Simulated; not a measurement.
Consider Si₁₅AsC₁₆ (cell with a defect).

Input file:

```
crystal:
  lattice:
    - [-4.3797259396, -4.3797259396, 4.3797259396]
    - [4.3797259396, -4.3797259396, -4.3797259396]
    - [4.3797259396, 4.3797259396, 4.3797259396]
  atoms:
    - { symbol: As, position: [0.25, 0.75, 0.25], spin: 0.2 }
    - { symbol: Si, position: [0.0, 0.75, 0.5] }
    - { symbol: Si, position: [0.5, 0.5, 0.25] }
    - { symbol: Si, position: [0.25, 0.5, 0.5] }
    - { symbol: Si, position: [0.0, 0.5, 0.75] }
    - { symbol: Si, position: [0.75, 0.75, 0.75] }
    - { symbol: Si, position: [0.5, 0.75, 0.0] }
    - { symbol: Si, position: [0.0, 0.0, 0.25] }
    - { symbol: Si, position: [0.75, 0.25, 0.25] }
    - { symbol: Si, position: [0.5, 0.25, 0.5] }
    - { symbol: Si, position: [0.25, 0.25, 0.75] }
    - { symbol: Si, position: [0.0, 0.25, 0.0] }
    - { symbol: Si, position: [0.75, 0.5, 0.0] }
    - { symbol: Si, position: [0.75, 0.0, 0.5] }
    - { symbol: Si, position: [0.5, 0.0, 0.75] }
    - { symbol: Si, position: [0.25, 0.0, 0.0] }
    - { symbol: C, position: [0.25, 0.5, 0.25], spin: 0.2 }
    - { symbol: C, position: [0.0, 0.5, 0.5] }
    - { symbol: C, position: [0.5, 0.25, 0.25] }
    - { symbol: C, position: [0.25, 0.25, 0.5] }
    - { symbol: C, position: [0.0, 0.25, 0.75] }
    - { symbol: C, position: [0.75, 0.5, 0.75] }
    - { symbol: C, position: [0.5, 0.5, 0.0] }
    - { symbol: C, position: [1.0, 0.75, 0.25], spin: 0.2 }
    - { symbol: C, position: [0.75, 0.0, 0.25] }
    - { symbol: C, position: [0.5, 0.0, 0.5], spin: 0.2 }
    - { symbol: C, position: [0.25, 0.0, 0.75] }
    - { symbol: C, position: [0.0, 0.0, 0.0] }
    - { symbol: C, position: [0.75, 0.25, 0.0] }
    - { symbol: C, position: [0.75, 0.75, 0.5] }
    - { symbol: C, position: [0.5, 0.75, 0.75] }
    - { symbol: C, position: [0.25, 0.75, 0.0], spin: 0.2 }
  host:
    lattice:
      - [0.0, 2.1898629698, 2.1898629698]
      - [2.1898629698, 0.0, 2.1898629698]
      - [2.1898629698, 2.1898629698, 0.0]
    atoms:
      - { symbol: Si, position: [0.25, 0.25, 0.25] }
      - { symbol: C, position: [0.0, 0.0, 0.0] }
basis:
  ecutwfc: 420
  xc_grid: 2
kpoints:
  mp_grid: { grid: [2, 2, 2], shift: [0.5, 0.5, 0.5] }
hamiltonian:
  xc: pbe
scf:
  occupations: { method: gaussian, width: 0.02 }
  lower_state_search: "off"
output:
  forces: true
  stress: false
  eigenvalues: true
  populations: true
  charged_corrections:
    defect_position: [0.25, 0.75, 0.25]
    epsilon: [[10.3875, 0.0, 0.0], [0.0, 10.3875, 0.0], [0.0, 0.0, 10.3875]]
  write_density: true
  write_potential: true
  elf: true
  volumetric_format: npy
magnetization:
  spin_polarized: true
relax:
  adjacent_minimum: "off"
  f_tol: 0.03
  max_steps: 40
```

Run with:

```sh
dft run input.yaml --threads 8 --pin off --max-ram 16384MiB --backend cpu --events-out ev --progress --plain --runs-dir out
```

The fields are those of the run's last geometry, not of the input's.

Spin-polarised.

These are results of DFT PBE, scalar-relativistic, plane waves, PAW, not measurements.

Q: What can the converged valence pseudo-density and electron localisation function tell about the bonding?

A: Si–C (1.91 Å): the density is about 0.86 e/Å³ at the midpoint; the ELF peaks at about 0.95 between the atoms.
As–C (1.94 Å): ρ is about 0.95 e/Å³ halfway; the ELF peaks at about 0.85 between the atoms.

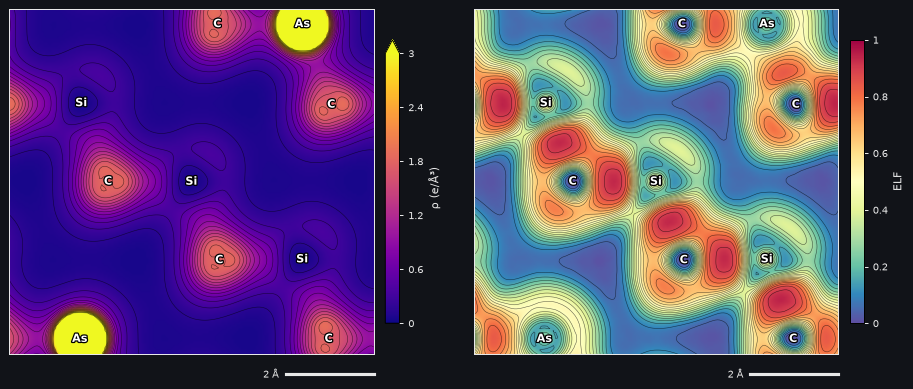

Computed valence pseudo-density and electron localisation function on the (100) plane of the calculation cell, in this order. 

The density is the valence pseudo-density of a PAW calculation; it isn't the true density close to the nuclei.

Run time: the PBE relaxation behind this (32 atoms in its input) took 14 s (wall time) on 8 threads of Arm Neoverse V2, with a peak memory of 1 GiB. The machine was shared with other jobs. The program was a development build.
